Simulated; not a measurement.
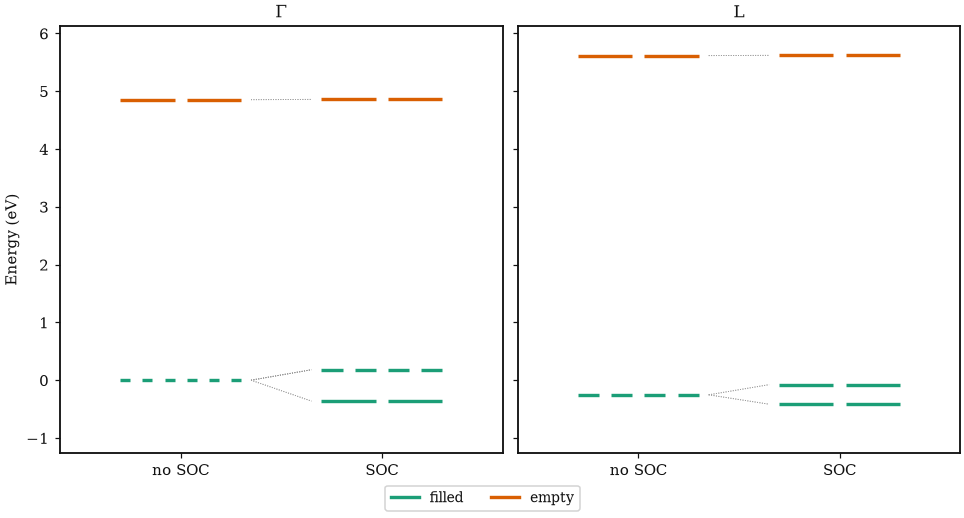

Levels at Γ and L, each bar one state with spin counted. Zero is the valence top without spin-orbit coupling, and the two sets are aligned on the mean of the six top valence states at Γ.

System: rocksalt LiBr, space group Fm-3m (No. 225), 2 atoms in the primitive cell, volume scaled by a factor 1.02; cubic a = 5.538 Å. Run without spin-orbit coupling: PBE, built-in PAW, 8×8×8 k mesh, 420 eV cutoff, Fermi-Dirac smearing of 0.05 eV. Run with it: PBE with D3(BJ) dispersion, built-in PAW polarizable, 8×8×8 k mesh, 420 eV cutoff, Fermi-Dirac smearing of 0.1 eV. Neither carries moments.

How does spin-orbit coupling split the valence top at Γ?

Answer. The threefold valence top at Γ (six states with spin) splits into a fourfold level on top and a twofold one 0.54 eV below it, the split-off level.

What happens to the direct gaps?

Answer. The vertical gap goes from 4.85 to 4.68 eV at Γ and from 5.87 to 5.70 eV at L. A third of the splitting is 0.18 eV, which accounts for the change at Γ: the fourfold level rises by about that much.

And the smallest gap over all k points computed?

Answer. It narrows from 4.85 eV (valence top at Γ, conduction bottom at Γ) to 4.68 eV.

The two runs use different potential files, which adds a little to the differences. LDA, GGA and most meta-GGA functionals understate gaps.

Wall time of the runs with 2 atoms in the input: PBE single point, 1.4 s on one thread of Intel Xeon at 2.3 GHz; PBE+D3(BJ) single point with spin-orbit coupling, 3.6 s on one thread of Arm Neoverse V1. Each time covers all that its run computed. The hosts were shared with other jobs. The program was a development build.
